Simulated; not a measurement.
## Electronic structure of SnO2 in real space

```
CELL_PARAMETERS angstrom
5.05341 0.00000 0.00000
0.00000 5.05341 0.00000
0.00000 0.00000 5.05341
ATOMIC_POSITIONS crystal
Sn 0.00000 0.00000 0.00000
Sn 0.50000 0.00000 0.50000
Sn 0.50000 0.50000 0.00000
Sn 0.00000 0.50000 0.50000
O 0.66000 0.84000 0.16000
O 0.84000 0.16000 0.66000
O 0.16000 0.66000 0.84000
O 0.34000 0.34000 0.34000
O 0.66000 0.66000 0.66000
O 0.84000 0.34000 0.16000
O 0.16000 0.84000 0.34000
O 0.34000 0.16000 0.84000
```

Space group Pa-3; a cell that goes back to a database of computed crystals (as listed there, or changed since), not necessarily the ambient phase.

These are results of Kohn-Sham DFT of a periodic cell, LDA, built-in PAW, not measurements.

In a PAW calculation such maps are meaningful between the atoms, not at the nuclei.

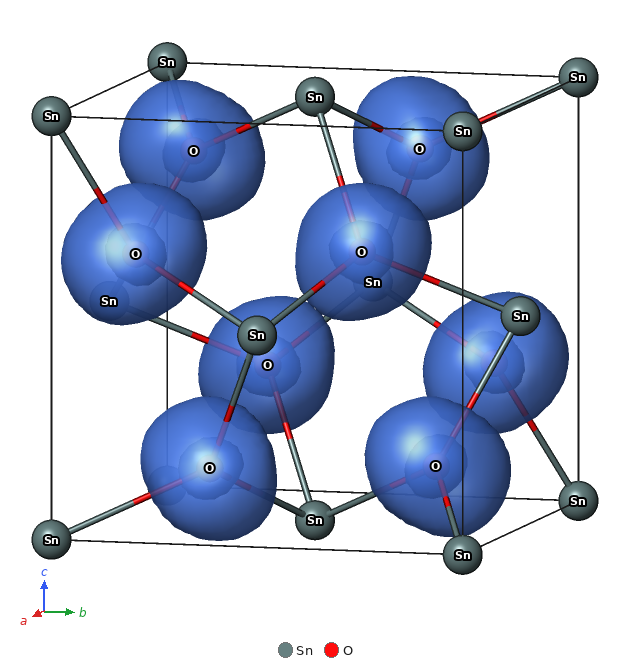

Figure 1. Isosurface of the electron localisation function at 0.7 (blue), seen slightly off an axis. Core shells and regions of very low density are left out. Sticks mark near contacts.

What do the ELF domains correspond to?

The surface consists of eight regions wrapped around O (the valence shell of each), counted in one cell of 12 atoms. Any copies at cell faces, edges or corners count once.


Sn–O (2.06 Å): the ELF peaks at about 0.80 in the valence shell of O, 0.6 Å from its nucleus, and is about 0.25 at the midpoint: no localised pair shows between them.

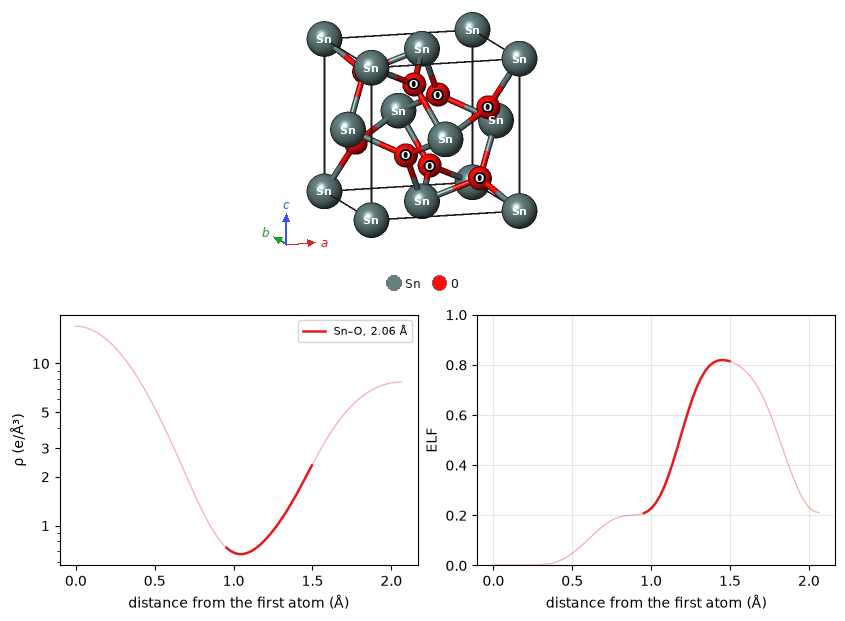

Figure 2. Valence pseudo-density and ELF along straight lines between neighbouring atoms. Thin, pale parts lie inside the atomic spheres. The structure is drawn too.

What can be read from the curves?

Sn–O (2.06 Å): the density is about 0.67 e/Å³ at the midpoint; the ELF peaks at about 0.80 in the valence shell of O, 0.6 Å from its nucleus, and is about 0.25 at the midpoint: no localised pair shows between them.

Does the calculation make it a metal, or give it a gap?

It is gapped, with a Kohn–Sham gap of 1.2 eV on the k-point mesh, an upper bound to the gap of this method.

Timing: a run of the LDA cell relaxation behind this (12 atoms in its input) took 16 s on 4 threads of Arm Neoverse V1, with a peak memory of 0.53 GiB. Launch command: `dft run input.yaml --threads 4 --pin off --max-ram 11264MiB --backend cpu --events-out ev --progress --plain --runs-dir out`. The host was shared, and the program was a development build.
